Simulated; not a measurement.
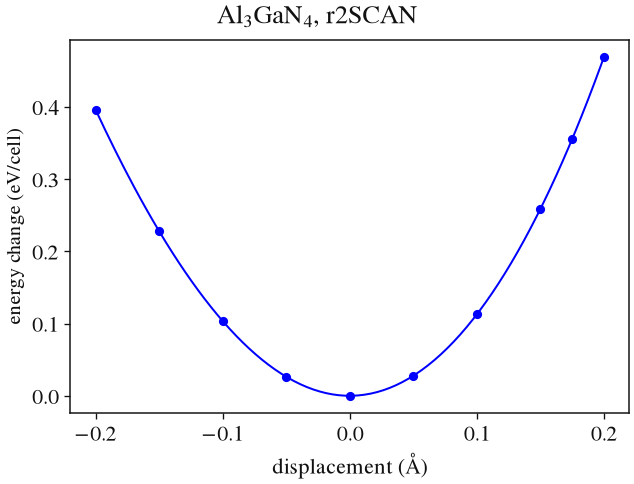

Plotted: energy change against displacement for Al₃GaN₄, space group Pm (No. 6).

Starting cell:
```
CELL_PARAMETERS angstrom
5.03808 0.00000 0.00006
0.00000 3.12495 0.00000
-0.00329 0.00000 5.41039
ATOMIC_POSITIONS crystal
Al 0.50022 0.50000 0.16726
Al 0.00067 0.50000 0.83490
Al 0.00100 0.00000 0.33164
Ga 0.49949 0.00000 0.66620
N 0.11071 0.00000 0.66632
N 0.12268 0.50000 0.16713
N 0.62541 0.50000 0.84068
N 0.62341 0.00000 0.32586
```

How it was computed, with an electronic-structure code: one atom of a crystal moved along a line, all else fixed, by plane-wave density functional theory with PAW datasets, free energies less that of the undisturbed cell, pressure positive in compression; scalar-relativistic. Level: r2SCAN, no spin polarisation.

wave cutoff 500 eV; k mesh 6×8×4; occupations Gaussian; smearing width 0.05 eV; k shift (0, 0, 0) (mesh steps); start relaxed; moved atom 1; direction (−0.8135, 0, −0.5815) (Cartesian unit vector).

From this curve and the settings, what does the calculation give for the force along the direction (sum over moved atoms), pressure and gap on the k mesh at the same points?

The force along the direction (sum over moved atoms) falls from 3.77 eV/Å at displacement −0.200 Å to −4.88 eV/Å at 0.200 Å, and changes sign near 0.000 Å. The pressure goes from 1.145 GPa at displacement −0.200 Å to 1.516 GPa at 0.200 Å, not monotonically, with a low of 0.007 GPa at 0.000 Å. The gap on the k mesh stays open and runs from 3.891 eV at displacement −0.200 Å to 3.644 eV at 0.200 Å, with its largest value, 4.146 eV, at 0.000 Å.

```tsv
displacement (Å)	force along the direction (sum over moved atoms) (eV/Å)	pressure (GPa)	gap on the k mesh (eV)
-0.200	3.77	1.145	3.891
-0.150	2.94	0.649	3.970
-0.100	2.02	0.287	4.042
-0.050	1.04	0.069	4.104
0.000	0.00	0.007	4.146
0.050	-1.12	0.110	4.103
0.100	-2.30	0.389	4.007
0.150	-3.55	0.855	3.852
0.175	-4.20	1.160	3.754
0.200	-4.88	1.516	3.644
```

Time and hardware: 10 of the runs behind this (r2SCAN single point; inputs of 8 atoms) took 6.1 to 16 s of wall time each (median 6.4 s), on 2 threads of AMD EPYC 9R45 (Zen 5) or Arm Neoverse V2. Launch command: `dft run input.yaml --threads 2 --pin off --max-ram 5120MiB --backend cpu --events-out ev --progress --plain --runs-dir out`. The hosts were shared with other jobs. The program was a development build.
